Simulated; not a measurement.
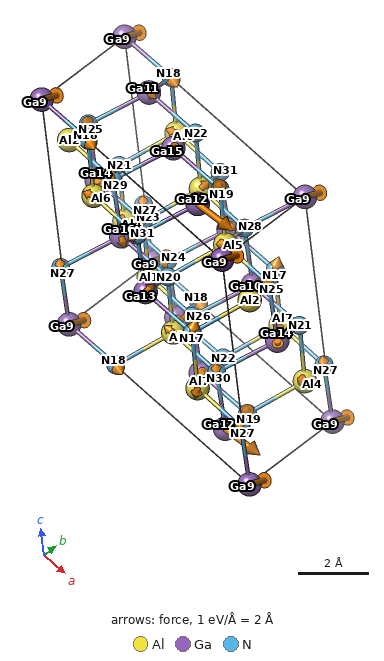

Starting geometry of a defect cell of composition Al8Ga8N15 with the computed forces as orange arrows. Style: ball-and-stick. Shown: the cell of the calculation, slightly off an axis.

Case: N vacancy (site g), charge +0, atoms relaxed at the host's cell.

Level of theory: DFT PBE, scalar-relativistic, plane waves, PAW. Set-up: plane-wave cutoff 420 eV; k-point mesh 2 × 2 × 2; occupations gaussian; smearing width 0.01 eV; mesh shifted by (0.5, 0.5, 0.5); collinear spin; atoms relaxed in a fixed cell; force threshold 0.025 eV/Å; at most 45 steps.

**Is this structure relaxed? If not, where do the atoms go?**

It isn't relaxed: the largest force vector, on Ga atoms, is 0.67 eV/Å. The final displacements follow the starting forces only in part (cosine between the two patterns 0.68). The largest moves, 0.10 Å, are those of Ga atoms. Largest moves by element: Ga 0.10 Å, Al 0.05 Å, N 0.05 Å. The lattice vectors keep their values. Some distances before and after: Ga–N 1.968 → 2.012 Å, Al–N 1.908 → 1.882 Å, Ga–N 1.968 → 1.991 Å, Ga–N 1.968 → 1.949 Å. Bond angles that change, for instance: N–Ga–N 107.2° → 103.3°, Ga–N–Ga 107.2° → 110.1°, Al–N–Ga 109.3° → 106.6°. The energy falls by 0.120 eV per cell of the calculation in 6 accepted moves (7 points after the start). Largest force component: 0.48 eV/Å at the start, 0.01 eV/Å at the end. 1 step only repeated the SCF at the same geometry. The program noted that the starting moments weren't kept.

Limits of the set-up: the k-point mesh may be coarse for a cell with partly filled bands; the periodic images lie only 7.8 Å apart, so the values are limited by the cell's size.

Run time: the PBE relaxation behind this (31 atoms in its input) took 64 s (wall time) on 4 threads of Intel Xeon Platinum 8581C (Emerald Rapids), with a peak memory of 1.3 GiB. Command: `dft run input.yaml --threads 4 --pin off --max-ram 6144MiB --backend cpu --events-out ev --progress --plain --runs-dir out`. The machine was shared, and the program was a development build.
